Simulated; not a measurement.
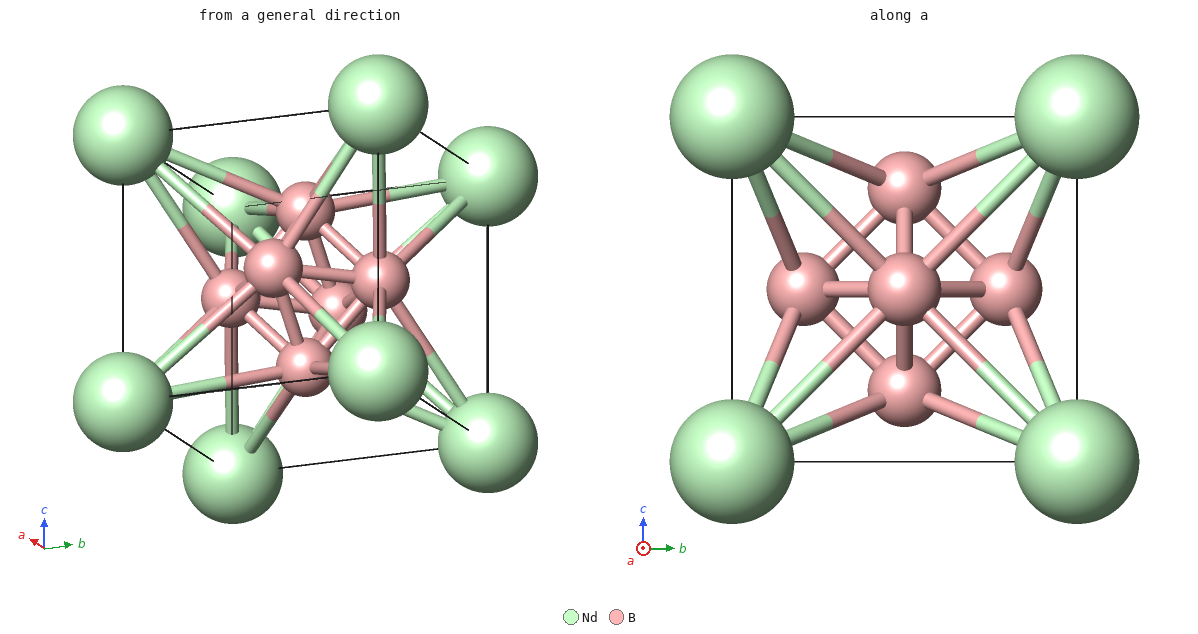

Structure drawing (ball-and-stick), viewed from a general direction and along the a axis. The conventional unit cell is outlined; an atom on or near a face, edge or corner is repeated at each equivalent position.

> Find the formula by counting the atoms in the cell.

NdB6. The cell holds 1 Nd, 6 B, counting shared atoms by their share.

> What are the crystal system and the lattice centring?

Primitive cubic.

> What space-group symmetry does the structure have?

Pm-3m (No. 221), with Nd on 1a and B on 6f.

> Give the prototype.

CaB₆ type.

> How do the bonded atoms link up through the crystal?

The bonds build a three-dimensional framework.

The geometry is that of a structure as deposited in the Crystallography Open Database, scaled to 98.6 % of the listed volume, without relaxation. A calculation with the program used it as input.

At this level of theory the cell isn't at rest (compressed, at 11 GPa), so its distances can differ from those at equilibrium, the more so the softer the solid.

Timing: the run behind this (7 atoms in its input) took 54 s (wall time) on one thread (processor not recorded). Command: `dft run input.yaml --threads 1 --pin off --max-ram 2560MiB --backend cpu --events-out ev --progress --plain --runs-dir out`. The program was a development build.
